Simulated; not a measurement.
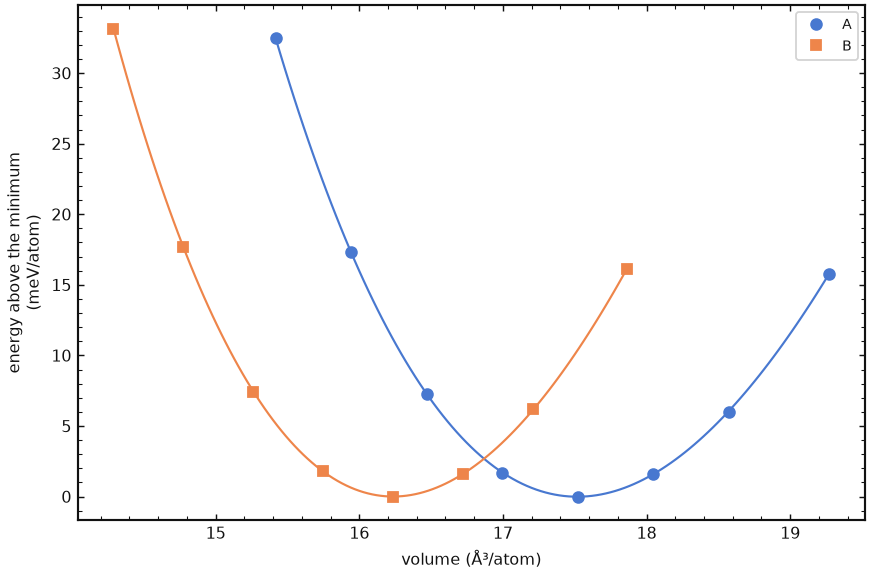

The plot gives the computed energy above the minimum against volume, with one curve for each functional, for Li₃Sb (space group Fm-3m). The labels are replaced by letters. In alphabetical order the cases are: LDA; r2SCAN.

Computed with an electronic-structure code: third-order Birch-Murnaghan fit to density functional energies at scaled volumes of the given relaxed cell, shape and atoms relaxed at each volume (as far as symmetry leaves them free); energies count from the fitted minimum; plane waves with PAW datasets, Γ-centred k mesh. All runs: no spin polarisation.

- k mesh: 8×8×8
- occupations: Gaussian
- smearing width: 0.02 eV

Question: Which letter stands for which functional?

Answer: A: r2SCAN; B: LDA.

Timing: 16 of the runs behind this took 4.5 to 22 s of wall time each (median 6.4 s), on one thread of various AMD EPYC, Arm Neoverse and Intel Xeon processors. Shared hosts; development build.
